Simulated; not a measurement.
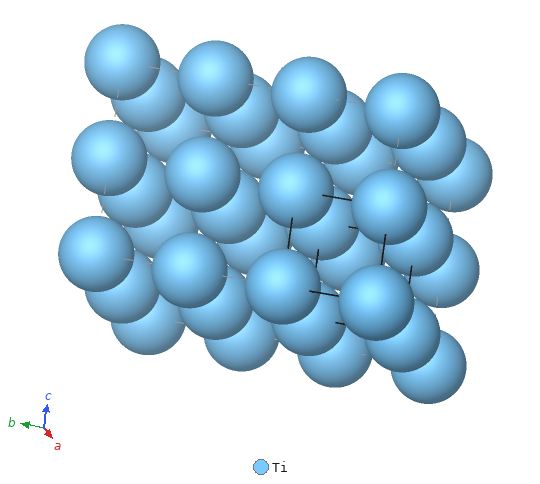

Shown here is a spheres-only view of the crystal, taken from a general direction. The structure is repeated 2×3×2 times; solid lines mark one simulation cell.

The calculation's input:
```yaml
crystal:
  lattice:
    - [0.0, 2.0480008844, 2.0480008844]
    - [2.0480008844, 0.0, 2.0480008844]
    - [2.0480008844, 2.0480008844, 0.0]
  atoms:
    - { symbol: Ti, position: [0.0, 0.0, 0.0] }
basis:
  ecutwfc: 420
kpoints:
  mp_grid: { grid: [18, 18, 18] }
hamiltonian:
  xc: pbesol
scf:
  occupations: { method: gaussian, width: 0.1 }
output:
  forces: true
  stress: true
  eigenvalues: true
```
Run as:
```sh
dft run input.yaml --threads 1 --pin off --max-ram 2560MiB --backend cpu --events-out ev --progress --plain --runs-dir out
```

Run with DFT PBEsol, scalar-relativistic, plane waves, PAW and these settings: E_cut = 420 eV, k-points on an 18×18×18 grid, Gaussian smearing of 0.1 eV, no spin polarisation.

> Is the electronic structure metallic or gapped?

No gap: in this calculation bands cross the Fermi level.

> What pressure does the calculation give for this cell?

The computed pressure is -3.2 GPa (stretched: it would shrink).

The model was built from a structure based on an entry of the Crystallography Open Database. The cell was then strained or its atoms displaced on purpose. The program was used for an electronic-structure calculation on it.

Timing: a run of the PBEsol single point behind this took 1.5 s of wall time on one thread of Arm Neoverse V2, with a peak memory of 0.3 GiB. The host was shared with other jobs. The program was a development build.
